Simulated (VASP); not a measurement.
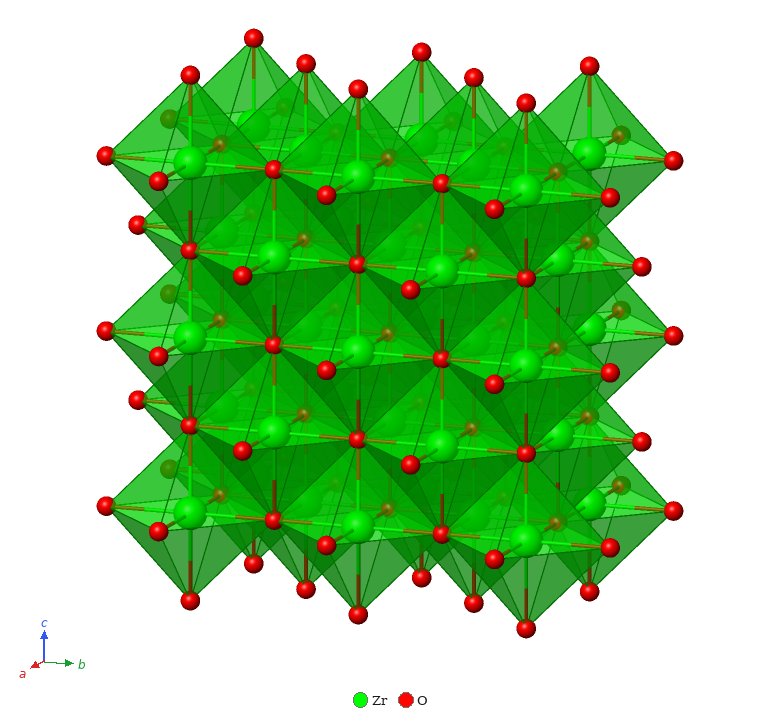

Polyhedra are drawn about Zr (bonds: O–Zr below 2.6 Å); other atoms are plain spheres.

ZrO (space group Fm-3m, No. 225): an entry of the Crystallography Open Database, as set up for an electronic-structure calculation.

What figure surrounds each Zr atom, and what does it share with the other drawn polyhedra?

Answer. Zr: ZrO6 octahedron, sharing corners with six neighbours and edges with twelve neighbours.

How do these polyhedra hang together as a whole?

Answer. They form a three-dimensional framework of corner- and edge-sharing octahedra.

How far apart are the centres of linked polyhedra?

Answer. Centre to centre across a shared corner: 4.62 Å; across a shared edge: 3.27 Å.

The PBE single point behind this (2 atoms in its input) took 13 s (wall time) on one MPI rank of Intel Xeon Platinum 8488C (Sapphire Rapids). The command was `mpirun -np 1 vasp_std > vasp.out`. The host was shared, so the time is rough.
